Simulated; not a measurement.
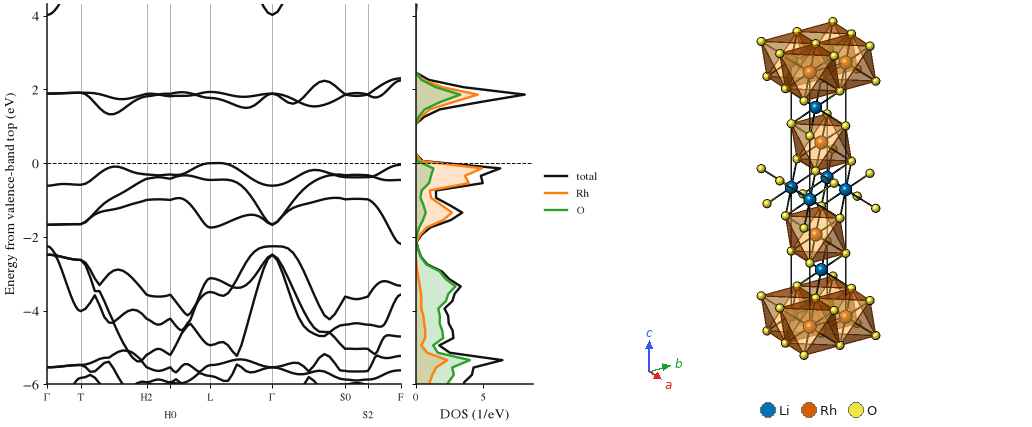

Band structure and density of states, beside the structure. Energies are counted from the top of the valence band. The path runs straight from each named point to the next. The partial curves are projected on Löwdin-orthogonalised atomic shells.

This input was run:

```
crystal:
  lattice:
    - [1.5100007103, 0.8717993165, 4.76667]
    - [-1.5100007103, 0.8717993165, 4.76667]
    - [0.0, -1.7435986331, 4.76667]
  atoms:
    - { symbol: Li, position: [0.5, 0.5, 0.5] }
    - { symbol: Rh, position: [0.0, 0.0, 0.0] }
    - { symbol: O, position: [0.25, 0.25, 0.25] }
    - { symbol: O, position: [0.75, 0.75, 0.75] }
kpoints:
  mp_grid: { grid: [14, 14, 14] }
  band_path:
    path:
      - [0.0, 0.0, 0.0]
      - [0.5, 0.5, 0.5]
      - [0.8110329866, 0.1889670134, 0.5]
      - [0.5, -0.1889670134, 0.1889670134]
      - [0.5, 0.0, 0.0]
      - [0.0, 0.0, 0.0]
      - [0.3444835067, -0.3444835067, 0.0]
      - [0.6555164933, 0.0, 0.3444835067]
      - [0.5, 0.0, 0.5]
    npoints: 14
scf:
  occupations: { method: fermi_dirac, width: 0.08 }
hamiltonian:
  xc: pbe
  pseudopotentials: { kind: paw }
output:
  forces: true
  stress: true
  eigenvalues: true
  efg: { contact_densities: true }
  populations: true
  bader: true
  dos: { projected: true, de: 0.2, e_range: [-14, 8] }
  write_density: true
  write_potential: true
  elf: true
  volumetric_format: npy
```

Command:
```bash
dft run input.yaml --threads 1 --pin off --max-ram 3072MiB --backend cpu --events-out ev --progress --plain --runs-dir out
```

Question: What does the band structure say about the gap?

Answer: A semiconductor. The gap along this path is 1.32 eV and indirect, from the valence-band top between L and Γ to the conduction-band bottom between T and H2; the smallest direct gap is 1.42 eV, between T and H2. Points of the k mesh off the path narrow it to 1.18 eV.

Question: How much do the top valence band and the lowest conduction band disperse along the path?

Answer: The top valence band spans 0.6 eV and the lowest conduction band 0.9 eV.

Question: Where is the tallest peak in the window, and which states make it?

Answer: The tallest peak in the window is at 1.9 eV; by projected weight it is Rh (60 %) and O (40 %).

The atoms aren't at rest in this cell (largest force 1.2 eV/Å), so the relaxed material can differ.

Time and hardware: the run behind this (4 atoms in its input) took 39 s of wall time on one thread of Arm Neoverse V1, with a peak memory of 0.47 GiB. The host was shared, so the time is rough. The program was a development build.
